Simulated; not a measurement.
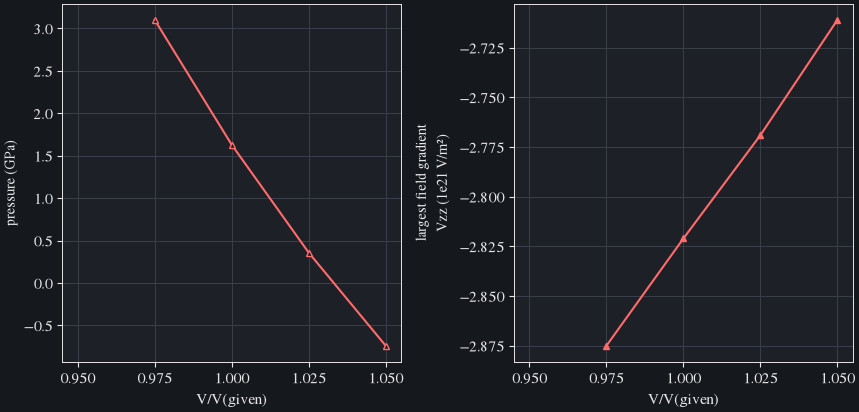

Plotted: pressure and largest field gradient Vzz against V/V(given) for Ga, space group Cmcm (No. 63).

Starting cell:
```
Ga
1.0
     1.45000   -4.06500    0.00000
     1.45000    4.06500    0.00000
     0.00000    0.00000    3.17000
Ga
2
Direct
  0.86700 0.13300 0.25000
  0.13300 0.86700 0.75000
```

How it was computed, with an electronic-structure code: periodic Kohn-Sham DFT of a crystal at fixed atoms, scaled to the stated factor times the given cell; pressure positive in compression. Level: PBE.

```json
{"setting": "method", "value": "frozen-core PAW"}
{"setting": "relativity", "value": "scalar"}
{"setting": "k mesh", "value": "12×12×10"}
{"setting": "occupations", "value": "Fermi–Dirac"}
{"setting": "smearing width", "value": "0.08 eV"}
{"setting": "wave cutoff", "value": "420 eV"}
{"setting": "PAW set", "value": "soft_2"}
```

V(given) is 18.68 Å³/atom.

The point at V/V(given) 0.950 is left out of the plot. What does the calculation give there?

```csv
V/V(given),pressure (GPa),largest field gradient Vzz (1e21 V/m²)
0.950,4.810,-2.916
```

Limits of the calculation: no gap: field gradients move with the k mesh; the atomic fractions, and in a volume scan the shape, are frozen while scaling, which makes layered, chain and framework solids too stiff.

Cost: 5 timed runs behind this (inputs of 2 atoms) took 5.8 to 22 s of wall time each (median 6.2 s), on one thread of Intel Xeon Platinum 8488C (Sapphire Rapids), where recorded. Some hosts were shared with other jobs. The program was a development build.
